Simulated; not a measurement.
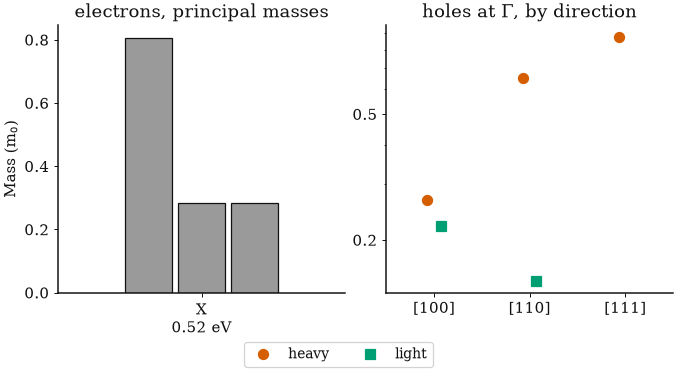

Effective masses at the band extrema of Li3Sb, space group Fm-3m (No. 225), 4 atoms in the primitive cell, in a cell relaxed beforehand (cubic a = 6.489 Å), in units of the free-electron mass, from finite differences of the levels. Left, the three principal masses of each conduction valley, with its energy above the valence top; right, the masses of the bands that meet at the valence top. The light hole along [111] is left out. Each mass comes from the mean inverse mass of a pair of spin states, which spin-orbit coupling splits away from the extremum where the crystal has no centre of inversion.

PBEsol, all-electron LAPW, spin-orbit coupling, no magnetisation, 6×6×6 k mesh, fixed occupations.

Hole masses: heavy 0.267 and light 0.222 along [100], heavy 0.877 along [111].

### Estimate the light-hole mass along [111] from the Luttinger form.

Along [100] the inverse masses are γ1 ∓ 2γ2, so γ1 = 4.13 and γ2 = 0.19. Along [111] they are γ1 ∓ 2γ3 and add up to 2γ1, which gives a light mass of 0.141. The run gives 0.141, and γ3 = 1.49.

### What are the masses of the lowest valley?

It lies at X, 0.52 eV above the valence top, with one mass of 0.807 and two of 0.282. Its 3 equivalent valleys give a density-of-states mass N^(2/3) (m1 m2 m3)^(1/3) = 0.834, and averaged over them a conductivity mass 3/(1/m1 + 1/m2 + 1/m3) = 0.361.

Not shown: a further valence band at Γ, 0.649 eV under the top.

LDA, GGA and most meta-GGA functionals understate gaps. An understated gap makes light masses too light.

Timing: the run behind this (4 atoms in its input) needed 23 s on 2 threads of Arm Neoverse V1, with a peak memory of 0.4 GiB. Launch command: `dft run input.yaml --threads 2 --pin off --max-ram 6144MiB --backend cpu --events-out ev --progress --plain --runs-dir out`. The host was shared, so the time is rough. The program was a development build.
